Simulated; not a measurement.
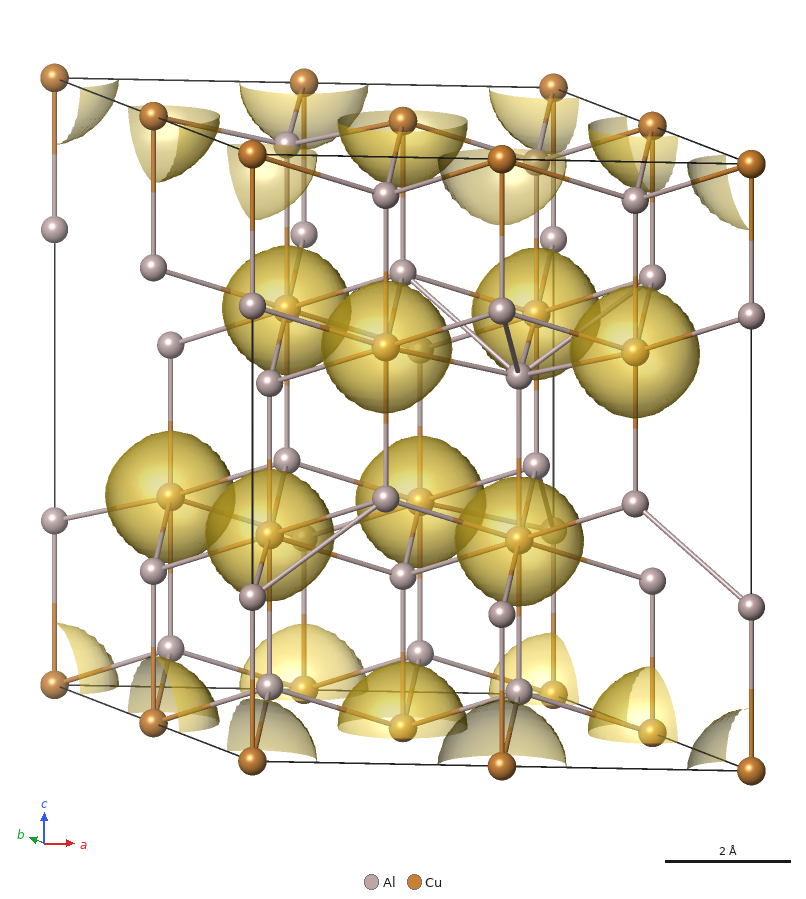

Figure 1: Al$_{2}$Cu. Isosurface of the valence charge density (pseudo) at 0.4 e/Å³ (yellow), seen slightly off an axis. Sticks mark near contacts.

Space group R3m (the run itself found Cm); a structure from a database of computed crystals, not necessarily the ambient phase; changed on purpose from its base cell (atom 1 (Al) moved -0.200 A towards its neighbour atom 9 (Cu) at 2.480 A); not relaxed (largest force 1.1 eV/Å); computed without spin polarisation.

All numbers below come from DFT PBEsol, scalar-relativistic, plane waves, PAW.

The density is the valence pseudo-density of a PAW calculation; it isn't the true density close to the nuclei.

Question: What does this surface tell about the bonding?

Answer: At this value the density breaks into separate islands; it holds about 70 % of the electrons treated as valence (semicore included). It bridges none of the near contacts. It is pinched off along the sampled Al–Cu (2.42 Å), Al–Al (2.75 Å), Al–Cu (2.48 Å) and Al–Cu (2.68 Å) contacts. On the grid the lowest density along these lines, outside the cores, is 0.3 e/Å³ (Al–Cu, 2.42 Å), 0.23 e/Å³ (Al–Al, 2.75 Å), 0.27 e/Å³ (Al–Cu, 2.48 Å) and 0.22 e/Å³ (Al–Cu, 2.68 Å).

Question: Does the calculation give a band gap?

Answer: It is gapless in this calculation (a metal or semimetal).

The PBEsol single point behind this (12 atoms in its input) took 65 s (wall time) on one thread of AMD EPYC 9R45 (Zen 5), with a peak memory of 1.3 GiB. The command was `dft run input.yaml --threads 1 --pin off --max-ram 2560MiB --backend cpu --events-out ev --progress --plain --runs-dir out`. The host was shared, and the program was a development build.
